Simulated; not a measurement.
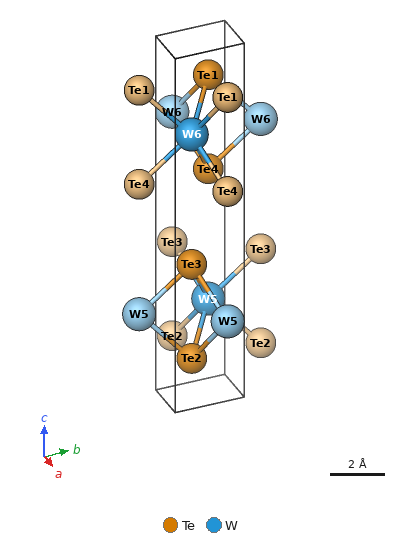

Fig. 1: The structure of the first run (ball-and-stick view of the cell of the calculation, seen slightly off an axis; neighbours outside the cell are drawn fainter; atoms are numbered from 1 in the order of the input). An atom can appear more than once, as a periodic image. Near neighbours in the periodic cell (some may lie outside the picture): Te has 3 W at 2.72 Å; W has 6 Te at 2.72 Å.

**Mending a geometry relaxation on WTe₂**

System: WTe₂ (P6₃/mmc, 6 atoms in the cell).
Method of the first run: DFT, PBE, dispersion d3bj, plane waves, PAW, no spin polarisation.

The structure derives from a Materials Project entry. Some settings of this run were made unusual or wrong on purpose. Text and figures count atoms from 1; the logs count them from 0 in places.

## Input file, the first run
```yaml
crystal:
  lattice:
    - [3.4998984192, 0.0, 0.0]
    - [-1.7499492096, 3.0310009417, 0.0]
    - [0.0, 0.0, 13.7428122146]
  atoms:
    - { symbol: Te, position: [0.3333333333, 0.6666666667, 0.8828370364] }
    - { symbol: Te, position: [0.6666666667, 0.3333333333, 0.1171629636] }
    - { symbol: Te, position: [0.6666666667, 0.3333333333, 0.3828370364] }
    - { symbol: Te, position: [0.3333333333, 0.6666666667, 0.6171629636] }
    - { symbol: W, position: [0.3333333333, 0.6666666667, 0.25] }
    - { symbol: W, position: [0.6666666667, 0.3333333333, 0.75] }
basis:
  ecutwfc: 420
kpoints:
  mp_grid: { grid: [12, 12, 2] }
hamiltonian:
  xc: pbe
  dispersion: d3bj
scf:
  occupations: { method: gaussian, width: 1.0 }
  max_iter: 100
output:
  forces: true
  eigenvalues: true
  stress: true
relax:
  adjacent_minimum: "off"
  f_tol: 0.005
  max_steps: 80
  cell: { stress_tol: 0.05 }
```

Command:
```bash
dft run input.yaml --threads 4 --pin off --max-ram 10240MiB --backend cpu --events-out ev --progress --plain --runs-dir out
```

Hardware: 4 threads of Intel Xeon @ 2.50GHz (Skylake/Cascade Lake), 64 GiB of memory available, shared host.

## Output, shortened to warnings, some set-up lines, iterations and results (the first run)
```
Basis set: ecut = 420 eV, 2835 PW (Γ), exchange–correlation on 48×48×192 points (8 copies of the dense FFT grid, shifted against one another)
Symmetry: 24 space group operations
k-points: 38 of 288
Initial density: superposition of atomic densities (neutral atoms: chi_scale 0, normalization atom), corrected by the library's trained network
[...]
SCF iter   1: F=—  HF=-48693.237162 eV  |F-HF|=—  |Δ(HF+E_count)|=         —  Δρ=4.04e-3  dr2=1.05e-2  ethr=1.77e-3  ⟨swp⟩=6.8  Hψ=10502  notcnv=0
SCF iter   2: F=—  HF=-48693.249184 eV  |F-HF|=—  |Δ(HF+E_count)|=   1.20e-2  Δρ=1.16e-3  dr2=2.99e-3  ethr=1.14e-5  ⟨swp⟩=2.3  Hψ=4411  notcnv=0
SCF iter   3: F=—  HF=-48693.248078 eV  |F-HF|=—  |Δ(HF+E_count)|=   1.11e-3  Δρ=5.61e-4  dr2=4.91e-4  ethr=3.25e-6  ⟨swp⟩=3.0  Hψ=4535  notcnv=0
SCF iter   4: F=—  HF=-48693.248317 eV  |F-HF|=—  |Δ(HF+E_count)|=   2.38e-4  Δρ=1.74e-4  dr2=9.77e-5  ethr=5.34e-7  ⟨swp⟩=2.0  Hψ=2715  notcnv=0
SCF iter   5: F=—  HF=-48693.248333 eV  |F-HF|=—  |Δ(HF+E_count)|=   1.60e-5  Δρ=4.08e-5  dr2=6.33e-6  ethr=1.06e-7  ⟨swp⟩=2.0  Hψ=2801  notcnv=0
[... 37 lines ...]
SCF iter   6: F=-48693.252368 eV  HF=-48693.252368 eV  |F-HF|=1.46e-11  |Δ(HF+E_count)|=  1.46e-11  Δρ=1.39e-8  dr2=8.22e-13  ethr=1.00e-12  ⟨swp⟩=1.0  Hψ=2356  notcnv=0
SCF iter   7: F=-48693.252368 eV  HF=-48693.252368 eV  |F-HF|=7.28e-12  |Δ(HF+E_count)|=  1.46e-11  Δρ=5.14e-9  dr2=6.22e-14  ethr=1.00e-12  ⟨swp⟩=1.0  Hψ=2356  notcnv=0
SCF iter   8: F=-48693.252368 eV  HF=-48693.252368 eV  |F-HF|=1.46e-11  |Δ(HF+E_count)|=    0.00e0  Δρ=1.34e-9  dr2=3.64e-15  ethr=1.00e-12  ⟨swp⟩=2.0  Hψ=5461  notcnv=0
SCF 5 converged in 8 iterations: F = -48693.252368 eV  dr2 = 3.64e-15
relax step   5: F+E_penalty+E_count = -48693.25236827 eV  Δ(F+E_penalty+E_count) = +8.458e-5 eV  max|allowed force component| = 1.371e-3 eV/Å  Δτ_max = 0.0000 Å  P = +0.011 …
basis re-selected at this cell: Δ(F+E_penalty+E_count) = +8.458e-5 eV, ΔP = -0.000 GPa vs the last step (what re-selecting the basis moved, of the pressure what is left beyond the Pulay correction that the steps carried, after the strain that the cell walked since its last selection, with what the …
SCF converged after 8 iterations
Free energy (F): -48693.252368 eV
Harris-Foulkes:  -48693.252368 eV  (|F-HF|=1.46e-11)
Internal energy: -48692.287883 eV  (E = F + TS)
E sigma→0 (E₀):  -48692.770126 eV
Entropy (-TS):   -0.964485 eV (-160.748 meV/atom)
Fermi energy:    13.940519 eV
--- Per-component energies (eV) ---
  E_band       = -1153.674091
  E_kinetic    = 1628.619493
  E_local      = -6447.414335  (includes V_loc(G=0)·N_el)
  E_nonlocal   = -1236.262108
  E_hartree    = 3785.865985
  E_xc         = -1032.647696
  E_vxc        = -896.645756  (∫ρ·V_xc dr)
  E_paw        = -35777.005035  (= ΣΔE_a)
  E_vpaw       = -1773.702580  (= ΣTr[D̂ρ^β])
  E_aug_tail   = -0.000774  (compensation charges beyond the density's cutoff)
  E_ewald      = -9610.146791
  E_disp       = -3.296622  (pairwise vdW)
  E_smearing   = -0.964485  (= −TS)
  E_closure    = 0.000000  (closes the sum)
  Σ components = -48693.252368   (vs F -48693.252368, Δ=0.00e0)
--- Forces (eV/Å), atoms counted from 1 ---
  atom   1  Te     0.00000000    -0.00000000    -0.00137117
  atom   2  Te     0.00000000     0.00000000     0.00137117
  atom   3  Te     0.00000000     0.00000000    -0.00137117
  atom   4  Te    -0.00000000     0.00000000     0.00137117
  atom   5  W     -0.00000000    -0.00000000     0.00000000
  atom   6  W      0.00000000     0.00000000     0.00000000
  max |Σ_I F_I| component: 8.10e-18 eV/Å
--- Stress (GPa, compression-positive) ---
        0.016899      -0.000000       0.000000
        0.000000       0.016899       0.000000
        0.000000       0.000000      -0.001457
  P = ⅓ Tr σ = 0.0108 GPa (0.108 kbar)
--- Relaxed structure (4 steps of the walk, 3 accepted, 1 SCFs on fresh bases) ---
  F+E_penalty+E_count = -48693.25236827 eV   max|allowed force component| = 1.371e-3 eV/Å   (the final SCF, on the basis selected at the relaxed cell)
  cell:  # Å, volume = 145.4946 Å³
    - [3.5054039087355213, 0.0, 0.0]
    - [-1.7527019543677607, 3.0357688354902295, 0.0]
    - [0.0, 0.0, 13.672249499526755]
  atoms:
[...]
```

What went wrong, and how is the input to be mended?

Answer. A setting was made wrong on purpose: a smearing of electronvolts (`scf.occupations`). So wide a smearing fills empty bands and washes out gaps and moments. The program still converged; that alone doesn't make its numbers results for the intended system.

A run of the same system that converges differs from this input as follows (lines with − go, lines with + come):
```diff
-  occupations: { method: gaussian, width: 1.0 }
-  max_iter: 100
+  occupations: { method: gaussian, width: 0.02 }
```

## Output, shortened to warnings, some set-up lines, iterations and results (the second run)
```
Basis set: ecut = 420 eV, 2835 PW (Γ), exchange–correlation on 48×48×192 points (8 copies of the dense FFT grid, shifted against one another)
Symmetry: 24 space group operations
k-points: 38 of 288
Initial density: superposition of atomic densities (neutral atoms: chi_scale 0, normalization atom), corrected by the library's trained network
[...]
SCF iter   1: F=—  HF=-48692.996468 eV  |F-HF|=—  |Δ(HF+E_count)|=         —  Δρ=4.04e-3  dr2=8.57e-3  ethr=1.77e-3  ⟨swp⟩=7.5  Hψ=9483  notcnv=0  defer=3
SCF iter   2: F=—  HF=-48693.003964 eV  |F-HF|=—  |Δ(HF+E_count)|=   7.50e-3  Δρ=2.35e-3  dr2=2.59e-3  ethr=9.32e-6  ⟨swp⟩=2.0  Hψ=4464  notcnv=0  defer=111
SCF iter   3: F=—  HF=-48693.008019 eV  |F-HF|=—  |Δ(HF+E_count)|=   4.06e-3  Δρ=7.93e-4  dr2=1.25e-3  ethr=2.81e-6  ⟨swp⟩=2.0  Hψ=2915  notcnv=0  defer=111
SCF iter   4: F=—  HF=-48693.008315 eV  |F-HF|=—  |Δ(HF+E_count)|=   2.96e-4  Δρ=1.08e-4  dr2=2.00e-5  ethr=1.36e-6  ⟨swp⟩=2.0  Hψ=2533  notcnv=0  defer=111
SCF iter   5: F=—  HF=-48693.008318 eV  |F-HF|=—  |Δ(HF+E_count)|=   2.75e-6  Δρ=4.39e-5  dr2=3.86e-6  ethr=2.17e-8  ⟨swp⟩=2.0  Hψ=2695  notcnv=0  defer=111
[... 6 lines ...]
SCF iter   3: F=—  HF=-48693.008323 eV  |F-HF|=—  |Δ(HF+E_count)|=   6.26e-9  Δρ=1.39e-6  dr2=5.11e-9  ethr=1.34e-11  ⟨swp⟩=2.0  Hψ=2664  notcnv=0
SCF iter   4: F=—  HF=-48693.008323 eV  |F-HF|=—  |Δ(HF+E_count)|=   1.78e-9  Δρ=4.67e-7  dr2=8.53e-10  ethr=5.55e-12  ⟨swp⟩=2.0  Hψ=2702  notcnv=0
SCF iter   5: F=-48693.008323 eV  HF=-48693.008323 eV  |F-HF|=2.91e-11  |Δ(HF+E_count)|=  2.69e-10  Δρ=1.30e-7  dr2=4.98e-11  ethr=1.00e-12  ⟨swp⟩=3.9  Hψ=7743  notcnv=0
SCF 2 converged in 5 iterations: F = -48693.008323 eV  dr2 = 4.98e-11
relax step   2: F+E_penalty+E_count = -48693.00832292 eV  Δ(F+E_penalty+E_count) = -1.151e-8 eV  max|allowed force component| = 7.196e-4 eV/Å  Δτ_max = 0.0000 Å  P = -0.004 …
basis re-selected at this cell: Δ(F+E_penalty+E_count) = -1.151e-8 eV, ΔP = +0.000 GPa vs the last step (what re-selecting the basis moved, of the pressure what is left beyond the Pulay correction that the steps carried, after the strain that the cell walked since its last selection, with what the …
SCF converged after 5 iterations
Free energy (F): -48693.008323 eV
Harris-Foulkes:  -48693.008323 eV  (|F-HF|=2.91e-11)
Internal energy: -48693.008323 eV  (E = F + TS)
E sigma→0 (E₀):  -48693.008323 eV
Fermi energy:    13.883817 eV
--- Per-component energies (eV) ---
  E_band       = -1158.035620
  E_kinetic    = 1628.702729
  E_local      = -6547.237065  (includes V_loc(G=0)·N_el)
  E_nonlocal   = -1236.542291
  E_hartree    = 3833.944655
  E_xc         = -1033.049536
  E_vxc        = -897.172996  (∫ρ·V_xc dr)
  E_paw        = -35776.951540  (= ΣΔE_a)
  E_vpaw       = -1773.674802  (= ΣTr[D̂ρ^β])
  E_aug_tail   = -0.000763  (compensation charges beyond the density's cutoff)
  E_ewald      = -9558.585044
  E_disp       = -3.289469  (pairwise vdW)
  E_smearing   = -0.000000  (= −TS)
  E_closure    = -0.000000  (closes the sum)
  Σ components = -48693.008323   (vs F -48693.008323, Δ=0.00e0)
--- Forces (eV/Å), atoms counted from 1 ---
  atom   1  Te     0.00000000     0.00000000     0.00071960
  atom   2  Te    -0.00000000    -0.00000000    -0.00071960
  atom   3  Te    -0.00000000    -0.00000000     0.00071960
  atom   4  Te     0.00000000     0.00000000    -0.00071960
  atom   5  W     -0.00000000     0.00000000     0.00000000
  atom   6  W      0.00000000    -0.00000000     0.00000000
  max |Σ_I F_I| component: 9.25e-18 eV/Å
--- Stress (GPa, compression-positive) ---
       -0.001367       0.000000       0.000000
        0.000000      -0.001367       0.000000
        0.000000       0.000000      -0.010657
  P = ⅓ Tr σ = -0.0045 GPa (-0.045 kbar)
--- Relaxed structure (1 steps of the walk, 1 accepted, 1 SCFs on fresh bases) ---
  F+E_penalty+E_count = -48693.00832292 eV   max|allowed force component| = 7.196e-4 eV/Å   (the final SCF, on the basis selected at the relaxed cell)
  cell:  # Å, volume = 145.7864 Å³
    - [3.499898419204504, 0.0, 0.0]
    - [-1.749949209602252, 3.031000941696099, 0.0]
    - [0.0, 0.0, 13.7428122146]
  atoms:
    - { symbol: Te, position: [0.3333333333333333, 0.6666666666666666, 0.8828370364] }
[...]
```

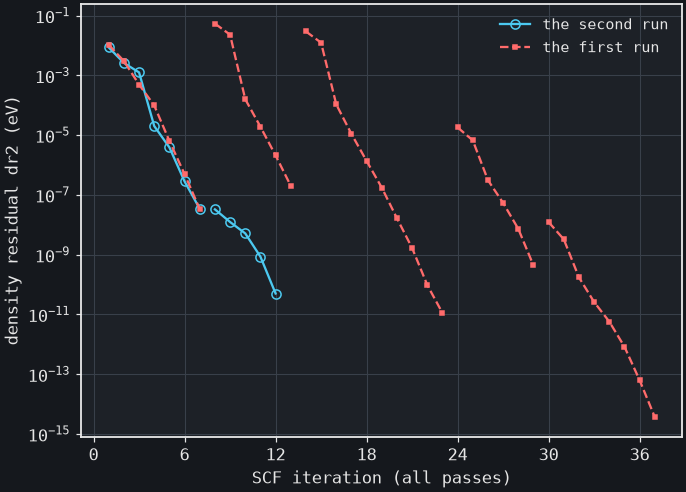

Fig. 2: Convergence of the two runs: density residual dr2 against the SCF iteration. A break in a curve parts two SCF passes. The second run takes 12 iterations in all, and the first run takes 37.

## The two runs side by side

| quantity | the first run | the second run |
| --- | --- | --- |
| outcome | converged | converged |
| free energy per atom (eV) | −8115.5421 | −8115.5014 |
| energy per atom, smearing taken to zero (eV) | −8115.4617 | −8115.5014 |
| pressure (GPa) | 0.01 | 0.00 |
| volume per atom (Å³) | 24.25 | 24.30 |
| largest force (eV/Å) | 0.001 | 0.001 |
| SCF iterations | 37 | 12 |
| irreducible k-points | 38 | 38 |
| wall time (shared host) | 24 s | 8.6 s |

The total energy of the second run is 39.7 meV per atom lower, which measures the change of settings and not a stability. The volume per atom goes from 24.25 to 24.30 Å³. The SCF takes 12 iterations over all geometry steps against 37. On the same kind of shared host the second run took about 0.36 times as long.

Notes on the second run: Spin–orbit coupling is left out, which matters for W.
